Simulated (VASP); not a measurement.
AuC35 (charge −1): efg calculation (part 1 of 3)

System: AuC35 (defect cell, 36 atoms in the cell, total charge −1).
Method: Kohn-Sham DFT of a periodic cell, PBE, VASP PAW PBE potentials, recommended, no spin polarisation (VASP 6.6.1).

The structure derives from an entry of the Crystallography Open Database. It belongs to a series of runs on one base structure; here: Au on a C site, charge -1, host positions.

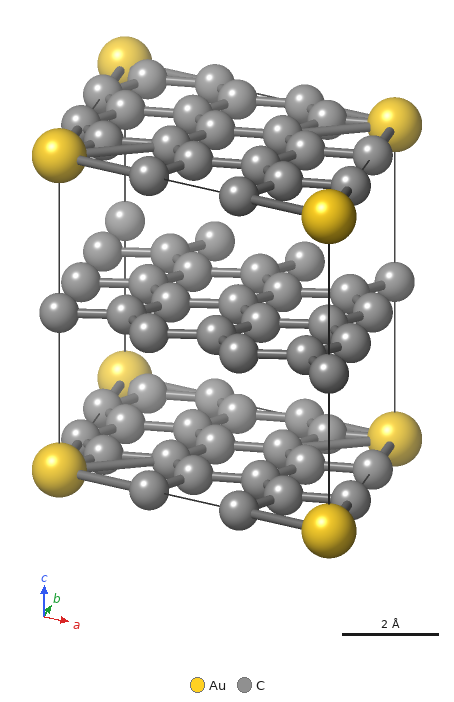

Fig. 1: The structure as given in the input (ball-and-stick view of the cell of the calculation, seen slightly off an axis). An atom can appear more than once, as a periodic image.

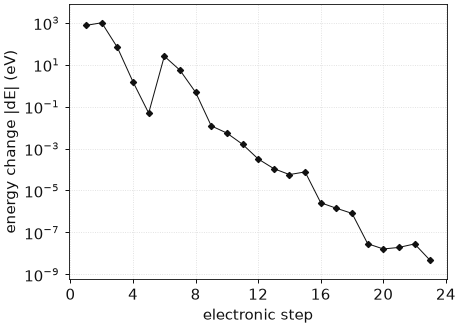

Fig. 2: Convergence of the self-consistent field: energy change |dE| against the electronic step. It takes 23 electronic steps. The density is held fixed in the first few steps, and dE rises again when its update begins.

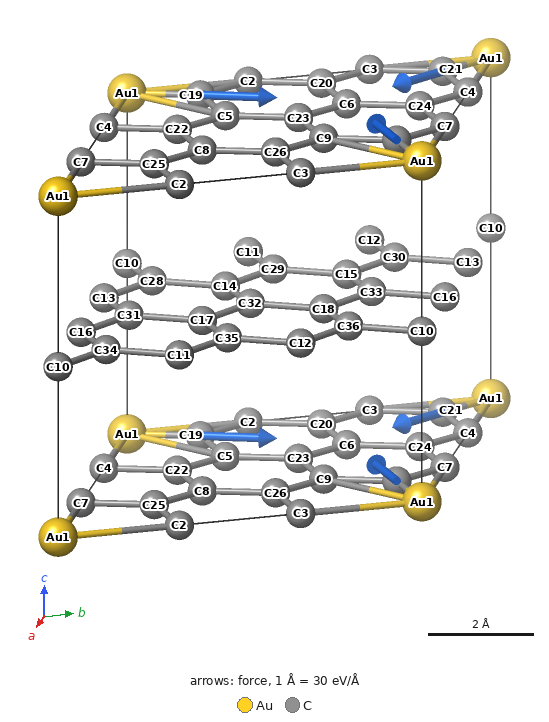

Fig. 3: Forces on the atoms as blue arrows (ball-and-stick view of the cell of the calculation, seen slightly off an axis; atoms are numbered from 1 in the order of the input); the smallest are left out. The largest act on C19, C21, C27 (45.16 eV/Å). The geometry is not a stationary point of this energy.

These pictures come from the run below.

INCAR:
```
  PREC = Accurate
  ENCUT = 520
  EDIFF = 1E-8
  ISMEAR = -1
  SIGMA = 0.01
  LREAL = Auto
  LASPH = True
  NELM = 100
  ALGO = Fast
  ISIF = 2
  LWAVE = False
  LCHARG = False
  GGA = PE
  LEFG = True
  NELECT = 152.0
  NBANDS = 100
```

KPOINTS:
```
Automatic mesh
0
Gamma
  3 3 3
```

POSCAR:
```
AuC35
1.0
    7.4100000000      0.0000000000      0.0000000000
   -3.7050000000      6.4172482419      0.0000000000
    0.0000000000      0.0000000000      6.7900000000
Au C
1 35
Direct
    0.0000000000      0.0000000000      0.0000000000
    0.0000000000      0.3333333333      0.0000000000
    0.0000000000      0.6666666667      0.0000000000
    0.3333333333      0.0000000000      0.0000000000
    0.3333333333      0.3333333333      0.0000000000
    0.3333333333      0.6666666667      0.0000000000
    0.6666666667      0.0000000000      0.0000000000
    0.6666666667      0.3333333333      0.0000000000
    0.6666666667      0.6666666667      0.0000000000
    0.0000000000      0.0000000000      0.5000000000
    0.0000000000      0.3333333333      0.5000000000
    0.0000000000      0.6666666667      0.5000000000
    0.3333333333      0.0000000000      0.5000000000
    0.3333333333      0.3333333333      0.5000000000
    0.3333333333      0.6666666667      0.5000000000
    0.6666666667      0.0000000000      0.5000000000
    0.6666666667      0.3333333333      0.5000000000
    0.6666666667      0.6666666667      0.5000000000
    0.1111111111      0.2222222222      0.0050000000
    0.1111111111      0.5555555556      0.0050000000
    0.1111111111      0.8888888889      0.0050000000
    0.4444444444      0.2222222222      0.0050000000
    0.4444444444      0.5555555556      0.0050000000
    0.4444444444      0.8888888889      0.0050000000
    0.7777777778      0.2222222222      0.0050000000
    0.7777777778      0.5555555556      0.0050000000
    0.7777777778      0.8888888889      0.0050000000
    0.2222222222      0.1111111111      0.5050000000
    0.2222222222      0.4444444444      0.5050000000
    0.2222222222      0.7777777778      0.5050000000
    0.5555555556      0.1111111111      0.5050000000
    0.5555555556      0.4444444444      0.5050000000
    0.5555555556      0.7777777778      0.5050000000
    0.8888888889      0.1111111111      0.5050000000
    0.8888888889      0.4444444444      0.5050000000
    0.8888888889      0.7777777778      0.5050000000
```

Launch command:
```bash
cat potpaw_PBE.64/Au/POTCAR potpaw_PBE.64/C/POTCAR > POTCAR
mpirun -np 1 vasp_std > vasp.out
```

OSZICAR:
```
N       E                     dE             d eps       ncg     rms          rms(c)
DAV:   1     0.752255576226E+03    0.75226E+03   -0.78772E+04  1400   0.143E+03
DAV:   2    -0.249381456391E+03   -0.10016E+04   -0.96083E+03  1676   0.312E+02
DAV:   3    -0.315915723584E+03   -0.66534E+02   -0.65620E+02  1672   0.799E+01
DAV:   4    -0.317424768719E+03   -0.15090E+01   -0.14996E+01  1752   0.126E+01
DAV:   5    -0.317474017061E+03   -0.49248E-01   -0.49210E-01  1840   0.211E+00    0.593E+01
RMM:   6    -0.292026543367E+03    0.25447E+02   -0.47335E+01  1512   0.181E+01    0.493E+01
RMM:   7    -0.286559566234E+03    0.54670E+01   -0.16137E+01  1515   0.116E+01    0.960E+00
RMM:   8    -0.286076732144E+03    0.48283E+00   -0.44884E+00  1627   0.617E+00    0.703E+00
RMM:   9    -0.286088814590E+03   -0.12082E-01   -0.81996E-01  1650   0.284E+00    0.205E+00
RMM:  10    -0.286094291382E+03   -0.54768E-02   -0.15242E-01  1675   0.117E+00    0.123E+00
RMM:  11    -0.286092692738E+03    0.15986E-02   -0.36551E-02  1672   0.577E-01    0.600E-01
RMM:  12    -0.286092373442E+03    0.31930E-03   -0.79511E-03  1804   0.260E-01    0.339E-01
RMM:  13    -0.286092483599E+03   -0.11016E-03   -0.14225E-03  1858   0.101E-01    0.324E-01
RMM:  14    -0.286092540965E+03   -0.57365E-04   -0.33519E-04  1635   0.549E-02    0.843E-02
RMM:  15    -0.286092463925E+03    0.77039E-04   -0.22182E-04  1631   0.401E-02    0.295E-02
RMM:  16    -0.286092466525E+03   -0.25993E-05   -0.42127E-05  1705   0.199E-02    0.232E-02
RMM:  17    -0.286092467946E+03   -0.14209E-05   -0.90354E-06  1668   0.888E-03    0.169E-02
RMM:  18    -0.286092467135E+03    0.81017E-06   -0.32348E-06  1703   0.511E-03    0.284E-03
RMM:  19    -0.286092467164E+03   -0.28891E-07   -0.69143E-07  1782   0.234E-03    0.147E-03
RMM:  20    -0.286092467148E+03    0.16253E-07   -0.16350E-07  1666   0.107E-03    0.636E-04
RMM:  21    -0.286092467129E+03    0.19261E-07   -0.25583E-08  1182   0.434E-04    0.577E-04
RMM:  22    -0.286092467157E+03   -0.28294E-07   -0.56117E-09  1004   0.222E-04    0.168E-04
RMM:  23    -0.286092467162E+03   -0.45893E-08   -0.14405E-09   890   0.122E-04
   1 F= -.28609247E+03 E0= -.28608806E+03  d E =-.881064E-02
```

Parts of OUTCAR:
```
PREC = Accurate
   ENCUT = 520
   EDIFF = 1E-8
   ISMEAR = -1
   LREAL = Auto
   LASPH = True
   NELM = 100
   ISIF = 2
   GGA = PE
   NELECT = 152.0

 ion  position               nearest neighbor table
   1  0.000  0.000  0.000-  19 1.43  21 1.43  27 1.43   9 2.47   2 2.47   3 2.47   5 2.47   4 2.47
                             7 2.47
   2  0.000  0.333  0.000-  19 1.43  25 1.43  20 1.43   1 2.47
   3  0.000  0.667  0.000-  21 1.43  20 1.43  26 1.43   1 2.47
   4  0.333  0.000  0.000-  22 1.43  21 1.43  24 1.43   1 2.47
   5  0.333  0.333  0.000-  19 1.43  22 1.43  23 1.43   1 2.47
   6  0.333  0.667  0.000-  24 1.43  20 1.43  23 1.43
   7  0.667  0.000  0.000-  25 1.43  27 1.43  24 1.43   1 2.47
   8  0.667  0.333  0.000-  25 1.43  26 1.43  22 1.43
   9  0.667  0.667  0.000-  27 1.43  26 1.43  23 1.43   1 2.47
  10  0.000  0.000  0.500-  36 1.43  34 1.43  28 1.43
  11  0.000  0.333  0.500-  34 1.43  29 1.43  35 1.43
  12  0.000  0.667  0.500-  36 1.43  30 1.43  35 1.43
  13  0.333  0.000  0.500-  30 1.43  28 1.43  31 1.43
  14  0.333  0.333  0.500-  28 1.43  29 1.43  32 1.43
  15  0.333  0.667  0.500-  30 1.43  29 1.43  33 1.43
  16  0.667  0.000  0.500-  33 1.43  34 1.43  31 1.43
  17  0.667  0.333  0.500-  31 1.43  35 1.43  32 1.43
  18  0.667  0.667  0.500-  33 1.43  36 1.43  32 1.43
  19  0.111  0.222  0.005-   1 1.43   2 1.43   5 1.43
  20  0.111  0.556  0.005-   6 1.43   3 1.43   2 1.43
  21  0.111  0.889  0.005-   3 1.43   4 1.43   1 1.43
  22  0.444  0.222  0.005-   4 1.43   5 1.43   8 1.43
  23  0.444  0.556  0.005-   6 1.43   5 1.43   9 1.43
  24  0.444  0.889  0.005-   6 1.43   4 1.43   7 1.43
  25  0.778  0.222  0.005-   7 1.43   8 1.43   2 1.43
  26  0.778  0.556  0.005-   9 1.43   3 1.43   8 1.43
  27  0.778  0.889  0.005-   9 1.43   7 1.43   1 1.43
  28  0.222  0.111  0.505-  14 1.43  13 1.43  10 1.43
  29  0.222  0.444  0.505-  14 1.43  11 1.43  15 1.43
  30  0.222  0.778  0.505-  13 1.43  15 1.43  12 1.43
  31  0.556  0.111  0.505-  17 1.43  16 1.43  13 1.43
  32  0.556  0.444  0.505-  17 1.43  18 1.43  14 1.43
  33  0.556  0.778  0.505-  16 1.43  18 1.43  15 1.43
  34  0.889  0.111  0.505-  11 1.43  16 1.43  10 1.43
  35  0.889  0.444  0.505-  17 1.43  11 1.43  12 1.43
  36  0.889  0.778  0.505-  10 1.43  12 1.43  18 1.43

  LATTYP: Found a hexagonal cell.
 ALAT       =     7.4100000000
 C/A-ratio  =     0.9163292848

  Lattice vectors:

 A1 = (   7.4100000000,   0.0000000000,   0.0000000000)
 A2 = (  -3.7050000000,   6.4172482419,   0.0000000000)
 A3 = (   0.0000000000,   0.0000000000,   6.7900000000)

Analysis of symmetry for initial positions (statically):
=====================================================================
 Subroutine PRICEL returns:
 Original cell was already a primitive cell.

 Routine SETGRP: Setting up the symmetry group for a
 hexagonal supercell.

 Subroutine GETGRP returns: Found  6 space group operations
 (whereof  6 operations were pure point group operations)
 out of a pool of 24 trial point group operations.

The static configuration has the point symmetry C_3v.

Analysis of symmetry for dynamics (positions and initial velocities):
=====================================================================
 Subroutine PRICEL returns:
 Original cell was already a primitive cell.

 Routine SETGRP: Setting up the symmetry group for a
 hexagonal supercell.

 Subroutine GETGRP returns: Found  6 space group operations
 (whereof  6 operations were pure point group operations)
 out of a pool of 24 trial point group operations.

The dynamic configuration has the point symmetry C_3v.

 Subroutine INISYM returns: Found  6 space group operations
 (whereof  6 operations are pure point group operations),
 and found     1 'primitive' translations

----------------------------------------------------------------------------------------

                                     Primitive cell

  volume of cell :     322.8768

  direct lattice vectors                    reciprocal lattice vectors
     7.410000000  0.000000000  0.000000000     0.134952767  0.077915016  0.000000000
    -3.705000000  6.417248242  0.000000000     0.000000000  0.155830032  0.000000000
     0.000000000  0.000000000  6.790000000     0.000000000  0.000000000  0.147275405

  length of vectors
     7.410000000  7.410000000  6.790000000     0.155830032  0.155830032  0.147275405

  position of ions in fractional coordinates (direct lattice)
     0.000000000  0.000000000  0.000000000
     0.000000000  0.333333333  0.000000000
     0.000000000  0.666666667  0.000000000
     0.333333333  0.000000000  0.000000000
     0.333333333  0.333333333  0.000000000
     0.333333333  0.666666667  0.000000000
     0.666666667  0.000000000  0.000000000
     0.666666667  0.333333333  0.000000000
     0.666666667  0.666666667  0.000000000
     0.000000000  0.000000000  0.500000000
     0.000000000  0.333333333  0.500000000
     0.000000000  0.666666667  0.500000000
     0.333333333  0.000000000  0.500000000
     0.333333333  0.333333333  0.500000000
     0.333333333  0.666666667  0.500000000
     0.666666667  0.000000000  0.500000000
     0.666666667  0.333333333  0.500000000
     0.666666667  0.666666667  0.500000000
     0.111111111  0.222222222  0.005000000
     0.111111111  0.555555556  0.005000000
     0.111111111  0.888888889  0.005000000
     0.444444444  0.222222222  0.005000000
     0.444444444  0.555555556  0.005000000
     0.444444444  0.888888889  0.005000000
     0.777777778  0.222222222  0.005000000
     0.777777778  0.555555556  0.005000000
     0.777777778  0.888888889  0.005000000
     0.222222222  0.111111111  0.505000000
     0.222222222  0.444444444  0.505000000
     0.222222222  0.777777778  0.505000000
     0.555555556  0.111111111  0.505000000
     0.555555556  0.444444444  0.505000000
     0.555555556  0.777777778  0.505000000
     0.888888889  0.111111111  0.505000000
     0.888888889  0.444444444  0.505000000
     0.888888889  0.777777778  0.505000000

  ion indices of the primitive-cell ions
   primitive index   ion index
                 1           1
                 2           2
                 3           3
                 4           4
                 5           5
                 6           6
                 7           7
                 8           8
                 9           9
                10          10
                11          11
                12          12
                13          13
                14          14
                15          15
                16          16
                17          17
                18          18
                19          19
                20          20
                21          21
                22          22
                23          23
                24          24
                25          25
                26          26
                27          27
                28          28
                29          29
                30          30
                31          31
                32          32
                33          33
                34          34
                35          35
                36          36

----------------------------------------------------------------------------------------

 KPOINTS: Automatic mesh

Automatic generation of k-mesh.
 Grid dimensions read from file:
 generate k-points for:    3    3    3

 Generating k-lattice:

  Cartesian coordinates                     Fractional coordinates (reciprocal lattice)
     0.044984256  0.025971672  0.000000000     0.333333333  0.000000000  0.000000000
     0.000000000  0.051943344  0.000000000     0.000000000  0.333333333  0.000000000
     0.000000000  0.000000000  0.049091802     0.000000000  0.000000000  0.333333333

  Length of vectors
     0.051943344  0.051943344  0.049091802

  Shift w.r.t. Gamma in fractional coordinates (k-lattice)
     0.000000000  0.000000000  0.000000000

 Subroutine IBZKPT returns following result:
 ===========================================

 Found      7 irreducible k-points:

 Following reciprocal coordinates:
            Coordinates               Weight
  0.000000  0.000000  0.000000      1.000000
  0.333333 -0.000000  0.000000      6.000000
  0.333333  0.333333  0.000000      2.000000
  0.000000  0.000000  0.333333      2.000000
  0.333333 -0.000000  0.333333      6.000000
  0.000000  0.333333  0.333333      6.000000
  0.333333  0.333333  0.333333      4.000000
   k-points           NKPTS =      7   k-points in BZ     NKDIM =      7   number of bands    NBANDS=    100
   number of dos      NEDOS =    301   number of ions     NIONS =     36
   total plane-waves  NPLWV = 156800
   dimension x,y,z NGX =    56 NGY =   56 NGZ =   50
   dimension x,y,z NGXF=   112 NGYF=  112 NGZF=  100
   ions per type =               1  35
   NGX,Y,Z   is equivalent  to a cutoff of  12.56, 12.56, 12.24 a.u.
   NGXF,Y,Z  is equivalent  to a cutoff of  25.13, 25.13, 24.48 a.u.
 SYSTEM =  unknown system
   PREC   = accura    normal or accurate (medium, high low for compatibility)
   ISTART =      0    job   : 0-new  1-cont  2-samecut
   ICHARG =      2    charge: 1-file 2-atom 10-const
   ISPIN  =      1    spin polarized calculation?
   LNONCOLLINEAR =      F non collinear calculations
   LSORBIT =      F    spin-orbit coupling
   LASPH  =      T    aspherical Exc in radial PAW
   ENCUT  =  520.0 eV  38.22 Ry    6.18 a.u.  13.78 13.78 12.62*2*pi/ulx,y,z
   NELM   =    100;   NELMIN=  2; NELMDL= -5     # of ELM steps
   EDIFF  = 0.1E-07   stopping-criterion for ELM
   LREAL  =      T    real-space projection
   EDIFFG = 0.1E-06   stopping-criterion for IOM
   NSW    =      0    number of steps for IOM
   IBRION =     -1    ionic relax: 0-MD 1-quasi-New 2-CG
   NFREE  =      0    steps in history (QN), initial steepest desc. (CG)
   ISIF   =      2    stress and relaxation
   ISYM   =      2    0-nonsym 1-usesym 2-fastsym
   POTIM  = 0.5000    time-step for ionic-motion
   TEBEG  =    0.0;   TEEND  =   0.0 temperature during run
   PSTRESS=    0.0 pullay stress
   NELECT =     152.0000    total number of electrons
   NUPDOWN=      -1.0000    fix difference up-down
   EMIN   =  10.00;   EMAX   =-10.00  energy-range for DOS
   EFERMI =   0.00;   METHOD = LEGACY
   ISMEAR =    -1;   SIGMA  =   0.01  broadening in eV -4-tet -1-fermi 0-gaus
   EFERMI_NEDOS =   21; number of points for ismear=-14 and -15
   IALGO  =     68    algorithm
   IMIX   =      4    mixing-type and parameters
     AMIX     =   0.40;   BMIX     =  1.00
     AMIX_MAG =   1.60;   BMIX_MAG =  1.00
  volume/ion in A,a.u.               =       8.97        60.52
  Fermi-wavevector in a.u.,A,eV,Ry     =   1.273534  2.406630 22.067125  1.621888
  Thomas-Fermi vector in A             =   2.406352
   LORBIT       =      0    0 simple, 1 ext, 2 COOP (PROOUT), +10 PAW based schemes
   GGA     = PE    functional components
   LHFCALC =     F    Hartree Fock is set to
   AEXX    =    0.0000 exact exchange contribution
   IVDW    =     0    specifies the selected vdW correction
   LEPSILON=     F    determine dielectric tensor
   LRPA    =     F    only Hartree local field effects (RPA)
 non-spin polarized calculation
 RMM-DIIS sequential band-by-band and
  energy-cutoff  :      520.00
  volume of cell :      322.88
 maximum number of plane-waves:      8719
 NGX is ok and might be reduce to    56
   NGX = 27   NGY = 27   NGZ = 25

 number of electron     151.9999997 magnetization

 Free energy of the ion-electron system (eV)
  ---------------------------------------------------
  ext. energy  EPLUGINS =         0.00000000
  ---------------------------------------------------
  free energy    TOTEN  =      -286.09246716 eV

  energy without entropy =     -286.08365652  energy(sigma->0) =     -286.08806184

 E-fermi :   6.6016     XC(G=0): -10.4733     alpha+bet :-11.6165

 val. band max:        6.6013642581   @ k =   0.0000   0.0000   0.0000
 cond. band min:       6.6184806750   @ k =   0.3333   0.3333   0.3333
 fundamental gap:      0.0171164169
 Fermi energy:         6.6015715047
```

The VASP run behind this (36 atoms in its input) took 3.1 min of wall time on one MPI rank of Intel Xeon 6975P-C (Granite Rapids). The machine was shared with other jobs, which can slow a run.
